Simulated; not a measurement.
System: substitution (removed Si, added Zr) in SiC.

The given structure:
```
CELL_PARAMETERS angstrom
0.00000 2.18990 2.18990
2.18990 0.00000 2.18990
2.18990 2.18990 0.00000
ATOMIC_POSITIONS crystal
Si 0.25000 0.25000 0.25000
C 0.00000 0.00000 0.00000
```

Method: charge states of a point defect in a periodic supercell, each relaxed, energies over the elements' standard states with the Fermi level at the host's valence band top, point-charge and potential alignment terms added, no band filling term, levels over that top; plane waves with PAW datasets; energies extrapolated to zero smearing. Level: PBE, allowed.

- host atoms in supercell: 32
- wave cutoff: 420 eV
- k mesh: 2×2×2
- occupations: Gaussian
- smearing width: 0.01 eV
- k shift: (0.5, 0.5, 0.5) (mesh steps)
- start displacement: 0.05 Å
- defect kind: substitution
- removed element: Si
- added element: Zr
- defect place: (0.25, 0.25, 0.25) (fraction of the host cell vector)
- host gap: 1.373 eV
- static dielectric xx yy zz: (10.39, 10.39, 10.39)

Predict the formation energy of each charge state against the Fermi level.

Of the charges run, 0 is the lowest at every Fermi level in the gap, so no transition level between them lies inside it. Of the charges run, the lowest is 0 at the valence band top, 0 at mid-gap and 0 at the conduction band bottom, 1.37 eV higher. With the Fermi level at mid-gap the formation energy is 2.2 eV against the elements' standard states.

| charge | formation energy with the Fermi level at the valence band top (eV) |
| --- | --- |
| +1 | 2.76 |
| 0 | 2.16 |
| −1 | 4.31 |

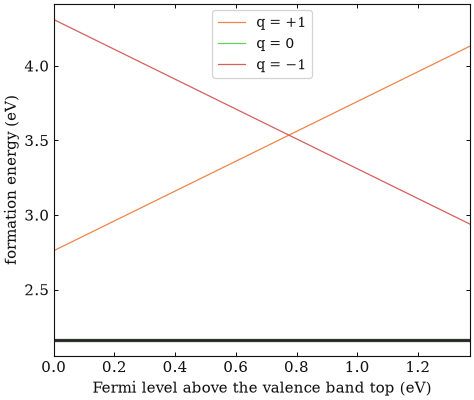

The thick line follows the lowest charge state; the axis spans the host's computed gap.

Limits of the calculation: a crossing between the sampled k points may be missed; charged cell in a neutralising background; coarse k mesh; fractional moment from partly filled bands; narrow smearing for a metal; potential alignment in doubt; random start near the defect, other minima possible; small supercell.

Wall-clock times with 32 atoms in the input: PBE single point, 2.5 s; PBE relaxation (3 runs), 33 s to 1.8 min each. They ran on 4 threads of Arm Neoverse V1. Launch command of the longest: `dft run input.yaml --threads 4 --pin off --max-ram 10240MiB --backend cpu --events-out ev --progress --plain --runs-dir out`. This isn't a like-for-like benchmark. The machines were shared, so the times are rough. The program was a development build.
